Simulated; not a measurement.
# From Si to Pb

System: Si (4 atoms in the cell).
Method of run 1: DFT LDA, scalar-relativistic, plane waves, PAW, no spin polarisation.
System of run 2: Pb (P6₃/mmc, 4 atoms in the cell).

On run 1: The structure derives from a Materials Project entry. On run 2: The structure was made by swapping elements on the sites of another compound; it need not be a known phase. It belongs to a series of runs on one base structure; here: Si -> Pb on all its sites. Text and figures count atoms from 1; the logs count them from 0 in places.

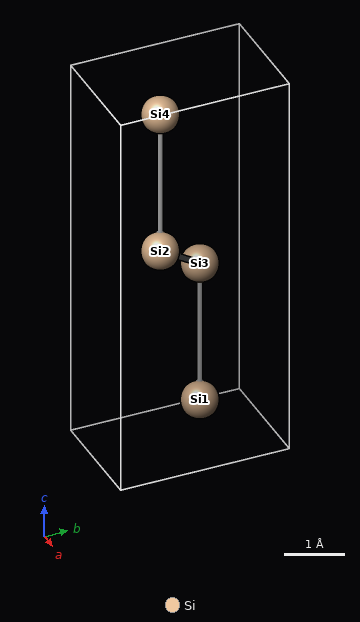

Figure 1. The structure as given in the input (ball-and-stick view of the cell of the calculation, seen slightly off an axis; atoms are numbered from 1 in the order of the input).

## Input, run 1
```yaml
crystal:
  lattice:
    - [3.8313174605, 0.0, 0.0]
    - [-1.9156587303, 3.3180182508, 0.0]
    - [0.0, 0.0, 6.3326220002]
  atoms:
    - { symbol: Si, position: [0.33333333, 0.66666667, 0.0630095] }
    - { symbol: Si, position: [0.66666667, 0.33333333, 0.5630095] }
    - { symbol: Si, position: [0.33333333, 0.66666667, 0.4369905] }
    - { symbol: Si, position: [0.66666667, 0.33333333, 0.9369905] }
basis:
  ecutwfc: 420
kpoints:
  mp_grid: { grid: [6, 6, 4] }
hamiltonian:
  xc: lda
scf:
  occupations: { method: gaussian, width: 0.1 }
output:
  forces: true
  stress: true
  eigenvalues: true
```

Command:
```bash
dft run input.yaml --threads 1 --pin off --max-ram 2560MiB --backend cpu --events-out ev --progress --plain --runs-dir out
```

Hardware: 1 thread of Oxide Virtual Turin-like (Zen 5), 32 GiB of memory available, shared host.

## Output, shortened to warnings, some set-up lines, iterations and results (run 1)
```
Basis set: ecut = 420 eV, 1581 PW (Γ)
Symmetry: 24 space group operations
k-points: 21 of 144
Initial density: superposition of atomic densities (neutral atoms: chi_scale 0, normalization atom), corrected by the library's trained network
[...]
SCF iter   1: F=—  HF=-2434.516020 eV  |F-HF|=—  |Δ(HF+E_count)|=         —  Δρ=3.88e-3  dr2=7.35e-3  ethr=1.77e-3  ⟨swp⟩=5.9  Hψ=1763  notcnv=0
SCF iter   2: F=—  HF=-2434.514859 eV  |F-HF|=—  |Δ(HF+E_count)|=   1.16e-3  Δρ=1.80e-3  dr2=1.46e-3  ethr=4.60e-5  ⟨swp⟩=1.6  Hψ=499  notcnv=0
SCF iter   3: F=—  HF=-2434.514600 eV  |F-HF|=—  |Δ(HF+E_count)|=   2.60e-4  Δρ=1.09e-4  dr2=5.99e-6  ethr=9.14e-6  ⟨swp⟩=1.7  Hψ=326  notcnv=0
SCF iter   4: F=—  HF=-2434.514601 eV  |F-HF|=—  |Δ(HF+E_count)|=   1.10e-6  Δρ=1.44e-5  dr2=1.20e-7  ethr=3.75e-8  ⟨swp⟩=2.3  Hψ=408  notcnv=0
SCF iter   5: F=-2434.514601 eV  HF=-2434.514601 eV  |F-HF|=1.63e-9  |Δ(HF+E_count)|=   2.05e-8  Δρ=3.87e-6  dr2=5.39e-9  ethr=7.48e-10  ⟨swp⟩=2.4  Hψ=404  notcnv=0
SCF iter   6: F=-2434.514601 eV  HF=-2434.514601 eV  |F-HF|=1.46e-11  |Δ(HF+E_count)|=   2.04e-9  Δρ=2.10e-7  dr2=4.14e-11  ethr=3.37e-11  ⟨swp⟩=1.7  Hψ=781  notcnv=0
SCF 1 converged in 6 iterations: F = -2434.514601 eV  dr2 = 4.14e-11
SCF converged after 6 iterations
Free energy (F): -2434.514601 eV
Harris-Foulkes:  -2434.514601 eV  (|F-HF|=1.46e-11)
Internal energy: -2434.514429 eV  (E = F + TS)
E sigma→0 (E₀):  -2434.514515 eV
Entropy (-TS):   -0.000172 eV (-0.043 meV/atom)
Fermi energy:    6.403122 eV
--- Per-component energies (eV) ---
  E_band       = 15.086826
  E_kinetic    = 161.651353
  E_local      = -115.576416  (includes V_loc(G=0)·N_el)
  E_nonlocal   = 107.867748
  E_hartree    = 30.506546
  E_xc         = -219.065923
  E_vxc        = -188.336658  (∫ρ·V_xc dr)
  E_paw        = -1944.578329  (= ΣΔE_a)
  E_vpaw       = -11.532365  (= ΣTr[D̂ρ^β])
  E_aug_tail   = 0.000023  (compensation charges beyond the density's cutoff)
  E_ewald      = -455.656753
  E_core_change = 0.337323  (= ΣΔE_core)
  E_smearing   = -0.000172  (= −TS)
  E_closure    = 0.000000  (closes the sum)
  Σ components = -2434.514601   (vs F -2434.514601, Δ=0.00e0)
--- Forces (eV/Å), atoms counted from 1 ---
  atom   1  Si     0.00000000     0.00000000    -0.02282069
  atom   2  Si    -0.00000000    -0.00000000    -0.02282069
  atom   3  Si     0.00000000     0.00000000     0.02282069
  atom   4  Si    -0.00000000    -0.00000000     0.02282069
  max |Σ_I F_I| component: 1.04e-17 eV/Å
--- Stress (GPa, compression-positive) ---
       -1.943519       0.000000       0.000000
        0.000000      -1.943519       0.000000
        0.000000       0.000000      -2.087227
  P = ⅓ Tr σ = -1.9914 GPa (-19.914 kbar)
```

For run 2 the input was changed thus:
```diff
-    - [3.8313174605, 0.0, 0.0]
-    - [-1.9156587303, 3.3180182508, 0.0]
-    - [0.0, 0.0, 6.3326220002]
+    - [4.5664117787, 0.0, 0.0]
+    - [-2.2832058894, 3.9546286045, 0.0]
+    - [0.0, 0.0, 7.5536291716]
-    - { symbol: Si, position: [0.33333333, 0.66666667, 0.0630095] }
-    - { symbol: Si, position: [0.66666667, 0.33333333, 0.5630095] }
-    - { symbol: Si, position: [0.33333333, 0.66666667, 0.4369905] }
-    - { symbol: Si, position: [0.66666667, 0.33333333, 0.9369905] }
+    - { symbol: Pb, position: [0.3333333333, 0.6666666667, 0.0630332931] }
+    - { symbol: Pb, position: [0.6666666667, 0.3333333333, 0.5630332931] }
+    - { symbol: Pb, position: [0.3333333333, 0.6666666667, 0.4369667069] }
+    - { symbol: Pb, position: [0.6666666667, 0.3333333333, 0.9369667069] }
```

How does run 2 compare with run 1?

The total energies belong to different systems, so their difference says nothing on which is more stable or more accurate. The gap of 0.31 eV on the mesh closes. The pressure goes from −1.99 to 7.39 GPa. The largest force goes from 0.023 to 0.090 eV/Å. The volume per atom goes from 20.13 to 34.10 Å³. The number of SCF iterations is the same. The plane waves at Γ go from 1581 to 2695.

## Output, shortened to warnings, some set-up lines, iterations and results (run 2)
```
Basis set: ecut = 420 eV, 2695 PW (Γ)
Symmetry: 24 space group operations
k-points: 21 of 144
Initial density: superposition of atomic densities (neutral atoms: chi_scale 0, normalization atom), corrected by the library's trained network
[...]
SCF iter   1: F=—  HF=-46407.547882 eV  |F-HF|=—  |Δ(HF+E_count)|=         —  Δρ=4.49e-3  dr2=1.68e-2  ethr=1.77e-3  ⟨swp⟩=7.7  Hψ=3766  notcnv=0
SCF iter   2: F=—  HF=-46407.546271 eV  |F-HF|=—  |Δ(HF+E_count)|=   1.61e-3  Δρ=2.83e-3  dr2=8.98e-3  ethr=3.00e-5  ⟨swp⟩=2.0  Hψ=1553  notcnv=0  defer=15
SCF iter   3: F=—  HF=-46407.542114 eV  |F-HF|=—  |Δ(HF+E_count)|=   4.16e-3  Δρ=2.08e-4  dr2=3.20e-5  ethr=1.60e-5  ⟨swp⟩=2.0  Hψ=1249  notcnv=0  defer=15
SCF iter   4: F=—  HF=-46407.542130 eV  |F-HF|=—  |Δ(HF+E_count)|=   1.58e-5  Δρ=2.77e-5  dr2=1.11e-6  ethr=5.72e-8  ⟨swp⟩=3.0  Hψ=1345  notcnv=0  defer=15
SCF iter   5: F=—  HF=-46407.542130 eV  |F-HF|=—  |Δ(HF+E_count)|=   1.54e-7  Δρ=1.14e-5  dr2=2.67e-7  ethr=1.99e-9  ⟨swp⟩=2.0  Hψ=1277  notcnv=0  defer=15
SCF iter   6: F=-46407.542130 eV  HF=-46407.542130 eV  |F-HF|=3.16e-9  |Δ(HF+E_count)|=   6.69e-8  Δρ=2.91e-6  dr2=1.35e-8  ethr=1.79e-10  ⟨swp⟩=9.7  Hψ=3547  notcnv=0
SCF 1 converged in 6 iterations: F = -46407.542130 eV  dr2 = 1.35e-8
SCF converged after 6 iterations
Free energy (F): -46407.542130 eV
Harris-Foulkes:  -46407.542130 eV  (|F-HF|=3.16e-9)
Internal energy: -46407.534737 eV  (E = F + TS)
E sigma→0 (E₀):  -46407.538434 eV
Entropy (-TS):   -0.007393 eV (-1.848 meV/atom)
Fermi energy:    8.926631 eV
--- Per-component energies (eV) ---
  E_band       = -270.484216
  E_kinetic    = 1176.191499
  E_local      = -5075.493861  (includes V_loc(G=0)·N_el)
  E_nonlocal   = 1416.434519
  E_hartree    = 2058.709296
  E_xc         = -877.385824
  E_vxc        = -535.870608  (∫ρ·V_xc dr)
  E_paw        = -40423.642397  (= ΣΔE_a)
  E_vpaw       = -1369.161896  (= ΣTr[D̂ρ^β])
  E_aug_tail   = 0.000175  (compensation charges beyond the density's cutoff)
  E_ewald      = -4682.037290
  E_core_change = -0.310854  (= ΣΔE_core)
  E_smearing   = -0.007393  (= −TS)
  E_closure    = 0.000000  (closes the sum)
  Σ components = -46407.542130   (vs F -46407.542130, Δ=0.00e0)
--- Forces (eV/Å), atoms counted from 1 ---
  atom   1  Pb    -0.00000000     0.00000000     0.08956635
  atom   2  Pb    -0.00000000    -0.00000000     0.08956635
  atom   3  Pb     0.00000000     0.00000000    -0.08956635
  atom   4  Pb     0.00000000    -0.00000000    -0.08956635
  max |Σ_I F_I| component: 1.85e-17 eV/Å
--- Stress (GPa, compression-positive) ---
        7.687223       0.000000       0.000000
        0.000000       7.687223       0.000000
        0.000000       0.000000       6.801140
  P = ⅓ Tr σ = 7.3919 GPa (73.919 kbar)
```

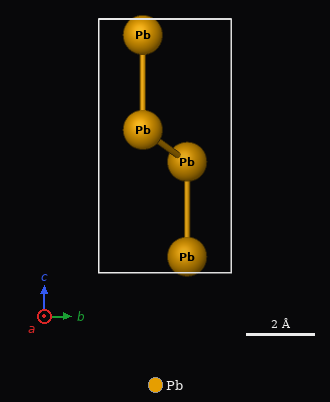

Figure 2. The input structure of run 2 (ball-and-stick view of the cell of the calculation, along the a axis).

## The two runs side by side

| quantity | run 1 | run 2 |
| --- | --- | --- |
| outcome | converged | converged |
| free energy per atom (eV) | −608.6287 | −11601.8855 |
| energy per atom, smearing taken to zero (eV) | −608.6286 | −11601.8846 |
| gap on the mesh (eV) | 0.31 | 0.00 |
| pressure (GPa) | −1.99 | 7.39 |
| volume per atom (Å³) | 20.13 | 34.10 |
| largest force (eV/Å) | 0.023 | 0.090 |
| SCF iterations | 6 | 6 |
| irreducible k-points | 21 | 21 |
| plane waves at Γ | 1581 | 2695 |
| wall time (shared host) | 1.5 s | 5.3 s |

For run 2: Spin–orbit coupling is left out, which matters for Pb. The cell is under a pressure of 7.4 GPa at this level, so it is not at its volume of zero pressure.
